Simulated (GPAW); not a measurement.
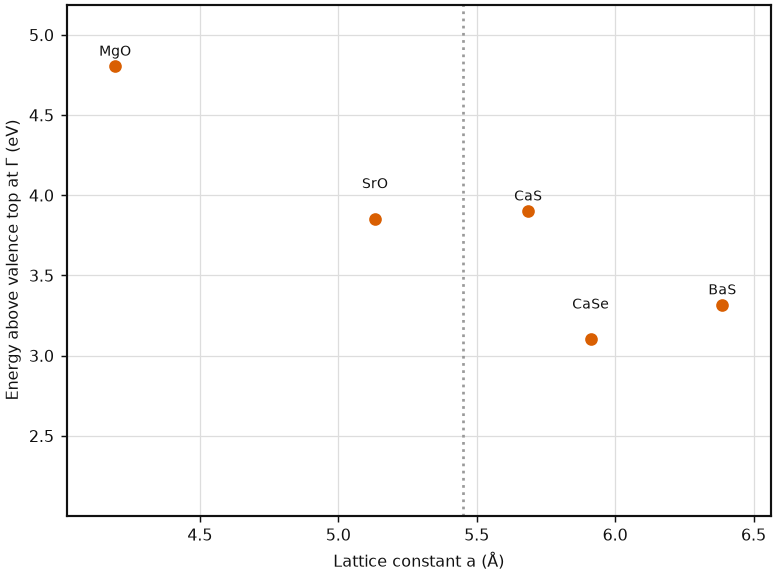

Lowest conduction level at Γ, counted from the valence-band top at Γ, for six rocksalt crystals against the lattice constant, each in its database cell. All by GPAW with LDA, without spin-orbit coupling, no moments; potentials: the program's PAW data sets (release 1.2.1) made for this functional.

```csv
compound,a (Å),k mesh,Γ (eV),smallest gap found (eV)
MgO,4.194,11×11×11,4.80,4.80
SrO,5.133,9×9×9,3.85,3.20
CaS,5.686,8×8×8,3.90,2.16
CaSe,5.912,6×6×6,3.10,1.89
BaS,6.388,7×7×7,3.31,1.93
```

**MgSe (a = 5.451 Å, dotted line) is left out. Estimate its value at Γ.**

A straight line through the other values at Γ gives 3.80 eV. The run gives 2.39 eV at Γ, so the line misses by 1.41 eV: a straight line in the lattice constant doesn't capture this level.

**Does the value at Γ follow the lattice constant?**

Loosely: it tends to fall by about 0.7 eV per Å (correlation −0.65). That rests on MgO alone: without it the correlation is −0.11. More than one element changes from compound to compound, so size isn't the only cause. The lowest value is 2.39 eV (MgSe) and the highest 4.80 eV (MgO).

LDA, GGA and most meta-GGA functionals understate gaps. Spin-orbit coupling is left out, which matters for Ba and Se. MgO: the cell is a database's computed one. The cells aren't all at rest for this functional, so they lie at different pressures. In SrO, MgSe, CaS, CaSe and BaS the smallest gap lies off the points plotted.

Timing: 6 timed runs behind this (inputs of 2 atoms) needed 4.4 to 55 s of wall time each (median 20 s), on one thread of various AMD EPYC, Arm Neoverse and Intel Xeon processors. Of these: LDA single point (3 runs), 4.4 to 21 s each; LDA band structure (2 runs), 32 to 55 s each. The times give a sense of scale, and aren't a controlled comparison. The hosts were shared with other jobs.
